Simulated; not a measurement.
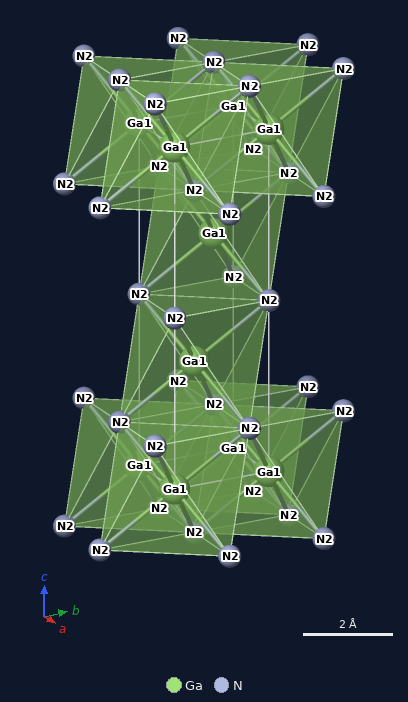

Figure 1. The structure (polyhedral view of the cell 3 times as large as that of the calculation, set on its symmetry axes, seen slightly off an axis; polyhedra are completed across the faces of the cell; atoms are numbered from 1 in the order of the input).

# What a change does: single-point calculation on GaN

System: GaN (2 atoms in the cell).
Method of the first run: DFT PBE, scalar-relativistic, plane waves, PAW, no spin polarisation.

The structure derives from a Materials Project entry. Text and figures count atoms from 1; the logs count them from 0 in places.

### Input, the first run
```yaml
crystal:
  lattice:
    - [-0.0854094, 2.2199824772, 2.2199824772]
    - [2.1345730772, 0.0, 2.1345730772]
    - [2.1345730772, 2.1345730772, 0.0]
  atoms:
    - { symbol: Ga, position: [0.0, 0.0, 0.0] }
    - { symbol: "N", position: [0.5, 0.5, 0.5] }
basis:
  ecutwfc: 420
kpoints:
  mp_grid: { grid: [14, 14, 14] }
hamiltonian:
  xc: pbe
scf:
  occupations: { method: gaussian, width: 0.05 }
output:
  forces: true
  stress: true
  eigenvalues: true
  populations: true
```

Launched with:
```bash
dft run input.yaml --threads 1 --pin off --max-ram 1331MiB --backend cpu --events-out ev --progress --plain --runs-dir out
```

Hardware: 1 thread of an x86-64 CPU, shared host.

### Output, shortened to warnings, some set-up lines, iterations and results (the first run)
```
Basis set: ecut = 420 eV, 399 PW (Γ), exchange–correlation on 48×48×48 points (8 copies of the dense FFT grid, shifted against one another)
Symmetry: 12 space group operations
k-points: 288 of 2744
Initial density: superposition of atomic densities (neutral atoms: chi_scale 0, normalization atom), corrected by the library's trained network
[...]
SCF iter   1: F=—  HF=-4166.864701 eV  |F-HF|=—  |Δ(HF+E_count)|=         —  Δρ=2.82e-3  dr2=8.58e-4  ethr=1.77e-3  ⟨swp⟩=4.3  Hψ=18843  notcnv=0
SCF iter   2: F=—  HF=-4166.864604 eV  |F-HF|=—  |Δ(HF+E_count)|=   9.71e-5  Δρ=1.32e-3  dr2=1.40e-4  ethr=4.77e-6  ⟨swp⟩=2.0  Hψ=6916  notcnv=0
SCF iter   3: F=—  HF=-4166.864627 eV  |F-HF|=—  |Δ(HF+E_count)|=   2.23e-5  Δρ=1.06e-4  dr2=8.14e-7  ethr=7.80e-7  ⟨swp⟩=2.0  Hψ=4943  notcnv=0
SCF iter   4: F=—  HF=-4166.864627 eV  |F-HF|=—  |Δ(HF+E_count)|=   7.25e-8  Δρ=2.84e-5  dr2=1.08e-7  ethr=4.52e-9  ⟨swp⟩=2.0  Hψ=6243  notcnv=0
SCF iter   5: F=-4166.864626 eV  HF=-4166.864626 eV  |F-HF|=4.83e-9  |Δ(HF+E_count)|=   9.11e-8  Δρ=6.22e-6  dr2=2.60e-9  ethr=5.99e-10  ⟨swp⟩=2.0  Hψ=6187  notcnv=0
SCF iter   6: F=-4166.864626 eV  HF=-4166.864626 eV  |F-HF|=3.27e-11  |Δ(HF+E_count)|=   1.47e-9  Δρ=8.47e-7  dr2=6.60e-11  ethr=1.45e-11  ⟨swp⟩=1.9  Hψ=12260  notcnv=0
SCF 1 converged in 6 iterations: F = -4166.864626 eV  dr2 = 6.60e-11
SCF converged after 6 iterations
Free energy (F): -4166.864626 eV
Harris-Foulkes:  -4166.864626 eV  (|F-HF|=3.27e-11)
Internal energy: -4166.864507 eV  (E = F + TS)
E sigma→0 (E₀):  -4166.864567 eV
Entropy (-TS):   -0.000119 eV (-0.060 meV/atom)
Fermi energy:    11.889049 eV
--- Per-component energies (eV) ---
  E_band       = 22.451585
  E_kinetic    = 244.367809
  E_local      = -1739.947554  (includes V_loc(G=0)·N_el)
  E_nonlocal   = 476.562664
  E_hartree    = 808.556677
  E_xc         = -127.299333
  E_vxc        = -132.353340  (∫ρ·V_xc dr)
  E_paw        = -2123.513554  (= ΣΔE_a)
  E_vpaw       = -443.291414  (= ΣTr[D̂ρ^β])
  E_aug_tail   = -0.000033  (compensation charges beyond the density's cutoff)
  E_ewald      = -1705.591183
  E_smearing   = -0.000119  (= −TS)
  E_closure    = 0.000000  (closes the sum)
  Σ components = -4166.864626   (vs F -4166.864626, Δ=0.00e0)
--- Forces (eV/Å), atoms counted from 1 ---
  atom   1  Ga     0.00000000    -0.00000000     0.00000000
  atom   2  N     -0.00000000     0.00000000    -0.00000000
  max |Σ_I F_I| component: 3.16e-30 eV/Å
--- Stress (GPa, compression-positive) ---
      -10.433445       7.685222       7.685222
        7.685222     -10.433445      -7.685222
        7.685222      -7.685222     -10.433445
  P = ⅓ Tr σ = -10.4334 GPa (-104.334 kbar)
--- Löwdin populations: 2 sites ---
  site symbol       q [e]
     0     Ga     12.2217
     1      N      5.7372
  spilling = 0.002282 (of n_electrons = 18.000000)
```

The second run used a changed input.

### The two runs side by side

| quantity | the first run | the second run |
| --- | --- | --- |
| outcome | converged | converged |
| free energy per atom (eV) | −2083.4323 | −2083.4816 |
| gap on the mesh (eV) | 0.00 | 0.41 |
| pressure (GPa) | −10.43 | −0.14 |
| volume per atom (Å³) | 10.31 | 9.73 |
| largest force (eV/Å) | 0.000 | 0.000 |
| SCF iterations | 6 | 6 |
| irreducible k-points | 288 | 104 |
| plane waves at Γ | 399 | 339 |
| wall time (shared host) | 4.5 s | 1.5 s |

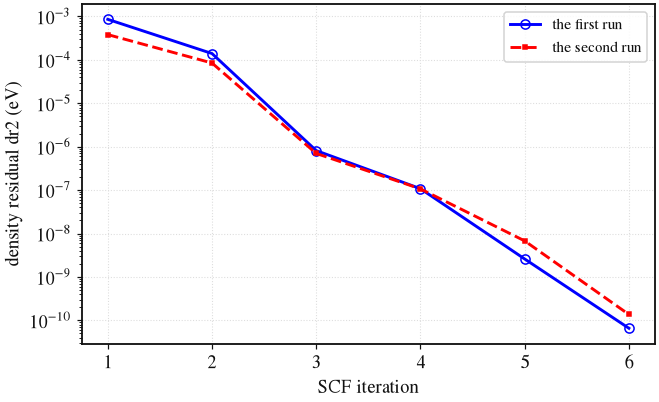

Figure 2. Convergence of the two runs: density residual dr2 against the SCF iteration. The first run takes 6 iterations in all, and the second run takes 6.

What was changed in the input?

The change (lines with − go, lines with + come):
```diff
-    - [-0.0854094, 2.2199824772, 2.2199824772]
+    - [0.0, 2.1345730772, 2.1345730772]
-  populations: true
```

With the same functional and potentials, the second run lies 49.2 meV per atom lower. A gap of 0.41 eV opens on the mesh, where the first run has none. The pressure goes from −10.43 to −0.14 GPa. The volume per atom goes from 10.31 to 9.73 Å³. The number of SCF iterations is the same. The irreducible k-points go from 288 to 104. The plane waves at Γ go from 399 to 339.

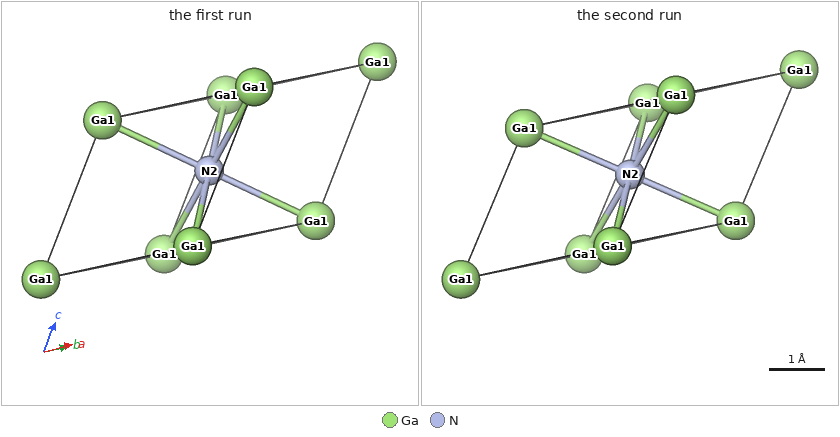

Figure 3. The two input geometries at one scale (ball-and-stick view of the reduced cell, seen at an oblique angle). The atoms keep their places relative to the cell (all moves are under 0.005 Å). The drawn cell changes as follows: a = b stay at 3.019 Å, c 3.141 → 3.019 Å (−3.9 %), α 61.3° → 60.0°, β 61.3° → 60.0°; the volume changes by −5.7 %. Among the contacts that change: Ga1–N2 2.178 → 2.135 Å.

### Output, shortened to warnings, some set-up lines, iterations and results (the second run)
```
Basis set: ecut = 420 eV, 339 PW (Γ), exchange–correlation on 48×48×48 points (8 copies of the dense FFT grid, shifted against one another)
Symmetry: 48 space group operations
k-points: 104 of 2744
Initial density: superposition of atomic densities (neutral atoms: chi_scale 0, normalization atom), corrected by the library's trained network
[...]
SCF iter   1: F=—  HF=-4166.963049 eV  |F-HF|=—  |Δ(HF+E_count)|=         —  Δρ=2.39e-3  dr2=3.82e-4  ethr=1.77e-3  ⟨swp⟩=4.3  Hψ=6824  notcnv=0
SCF iter   2: F=—  HF=-4166.963058 eV  |F-HF|=—  |Δ(HF+E_count)|=   8.97e-6  Δρ=1.19e-3  dr2=8.46e-5  ethr=2.12e-6  ⟨swp⟩=2.1  Hψ=2987  notcnv=0
SCF iter   3: F=—  HF=-4166.963111 eV  |F-HF|=—  |Δ(HF+E_count)|=   5.28e-5  Δρ=9.59e-5  dr2=7.00e-7  ethr=4.70e-7  ⟨swp⟩=2.0  Hψ=2284  notcnv=0
SCF iter   4: F=—  HF=-4166.963111 eV  |F-HF|=—  |Δ(HF+E_count)|=   8.27e-8  Δρ=3.17e-5  dr2=1.07e-7  ethr=3.89e-9  ⟨swp⟩=2.1  Hψ=2286  notcnv=0
SCF iter   5: F=-4166.963111 eV  HF=-4166.963111 eV  |F-HF|=1.70e-9  |Δ(HF+E_count)|=   8.87e-8  Δρ=9.48e-6  dr2=6.78e-9  ethr=5.92e-10  ⟨swp⟩=2.1  Hψ=2232  notcnv=0
SCF iter   6: F=-4166.963111 eV  HF=-4166.963111 eV  |F-HF|=1.39e-10  |Δ(HF+E_count)|=   3.45e-9  Δρ=1.25e-6  dr2=1.37e-10  ethr=3.77e-11  ⟨swp⟩=1.1  Hψ=4080  notcnv=0
SCF 1 converged in 6 iterations: F = -4166.963111 eV  dr2 = 1.37e-10
SCF converged after 6 iterations
Free energy (F): -4166.963111 eV
Harris-Foulkes:  -4166.963111 eV  (|F-HF|=1.39e-10)
Internal energy: -4166.963111 eV  (E = F + TS)
E sigma→0 (E₀):  -4166.963111 eV
Fermi energy:    12.867260 eV
--- Per-component energies (eV) ---
  E_band       = 38.809678
  E_kinetic    = 246.916158
  E_local      = -1691.890293  (includes V_loc(G=0)·N_el)
  E_nonlocal   = 477.008149
  E_hartree    = 792.007558
  E_xc         = -128.135498
  E_vxc        = -133.499484  (∫ρ·V_xc dr)
  E_paw        = -2123.893051  (= ΣΔE_a)
  E_vpaw       = -443.739825  (= ΣTr[D̂ρ^β])
  E_aug_tail   = -0.000169  (compensation charges beyond the density's cutoff)
  E_ewald      = -1738.975963
  E_smearing   = -0.000000  (= −TS)
  E_closure    = 0.000000  (closes the sum)
  Σ components = -4166.963111   (vs F -4166.963111, Δ=0.00e0)
--- Forces (eV/Å), atoms counted from 1 ---
  atom   1  Ga    -0.00000000    -0.00000000    -0.00000000
  atom   2  N      0.00000000    -0.00000000     0.00000000
  max |Σ_I F_I| component: 1.25e-29 eV/Å
--- Stress (GPa, compression-positive) ---
       -0.137384      -0.000000      -0.000000
       -0.000000      -0.137384      -0.000000
       -0.000000       0.000000      -0.137384
  P = ⅓ Tr σ = -0.1374 GPa (-1.374 kbar)
```

For the first run: The cell is under a tension of 10.4 GPa at this level, so it is not at its volume of zero pressure.
